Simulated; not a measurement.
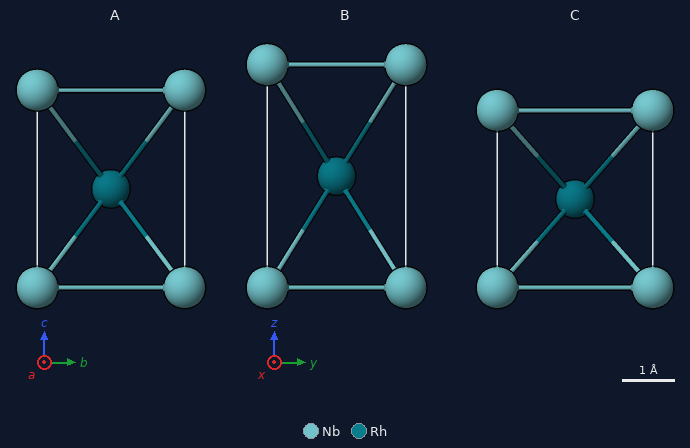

A scan of crystalline NbRh (P4/mmm): the ratio of the cell's length along z to its lengths across, counted as 1 for the reference, is changed at fixed volume (a c/a path), with the atoms kept at their fractional coordinates. x, y and z are the Cartesian axes of the input. Style: ball-and-stick. Shown: the cell of the calculation, along the a axis.

These are results of DFT LDA, scalar-relativistic, plane waves, PAW, not measurements. (plane-wave cutoff 420 eV; k-point mesh 18 × 18 × 14; occupations gaussian; smearing width 0.15 eV; no spin polarisation). Energies (free energies at the smearing named) are counted from the cell as listed in its source, which wasn't relaxed.

Rank the frames from lowest to highest energy.

Lowest first: A (the relative ratio 1.00, 0.0 meV/atom), C (the relative ratio 0.85, 149.1 meV/atom), B (the relative ratio 1.20, 178.1 meV/atom). Over the whole scan: of the computed points the lowest is at the relative ratio 1.00, 0.0 meV/atom. At the ends of the scan the energy is 149.1 meV/atom (0.85) and 178.1 meV/atom (1.20). The unrelaxed reference is under a pressure of −5.8 GPa. The distortion keeps the space group P4/mmm. At the relative ratio 1.20 the cell of the drawing goes a 2.842 → 2.674 Å, b 2.842 → 2.674 Å, c 3.809 → 4.301 Å.

Cost: 5 of the runs behind this (LDA single point; inputs of 2 atoms) took 8.2 to 14 s of wall time each (median 8.5 s), on one thread (processor not recorded). Launch command: `dft run input.yaml --threads 1 --pin off --max-ram 1228MiB --backend cpu --events-out ev --progress --plain --runs-dir out`. The program was a development build.
